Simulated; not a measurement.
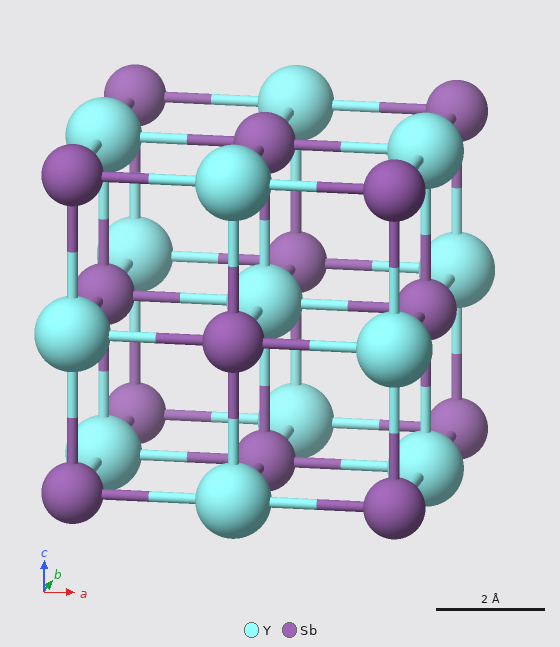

Reference structure: crystalline YSb (set up in Fm-3m). Style: ball-and-stick. Shown: the conventional cell (4 times the calculation's cell), slightly off an axis. Lengths and directions refer to the drawn axes.

Method: DFT PBEsol, scalar-relativistic, plane waves, PAW. Settings: plane-wave cutoff 420 eV; occupations gaussian; no spin polarisation. The k-mesh is chosen for each cell (12×12×12, 8×8×8). Smearing widths differ between the runs.

Now this is done to it. Every antimony atom is replaced by tellurium and every yttrium atom is replaced by strontium, which gives SrTe. Cell and atoms are relaxed again (to zero pressure within 0.1 GPa, forces under 0.01 eV/Å).

Q: What is the effect?

A: The volume per atom goes from 28.61 to 35.99 Å³. Cell: a = b = c 6.117 → 6.603 Å (+8.0 %). Volume +25.8 %. The space group stays Fm-3m (No. 225). The metal becomes gapped: the gap on the k-mesh opens to 1.57 eV.

Drawn alike, the variant:

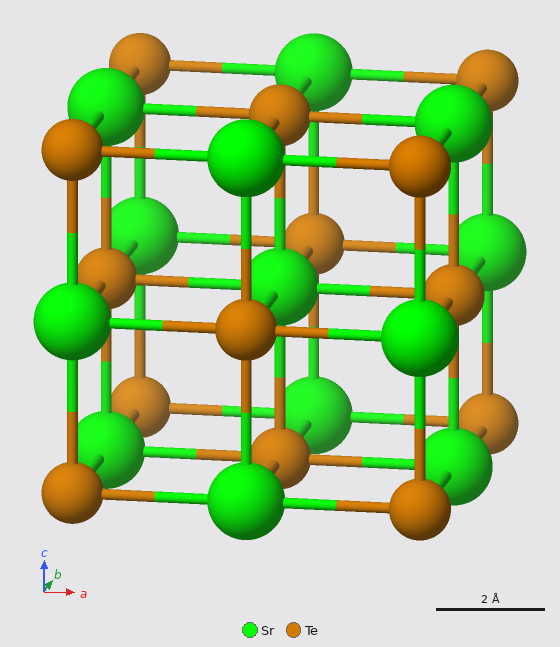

Timing: of two of the runs behind this (PBEsol cell relaxation; inputs of 2 atoms), the shorter took 5 s of wall time and the longer 16 s, on one thread of Arm Neoverse V2 (where recorded). Some hosts were shared with other jobs. The program was a development build.
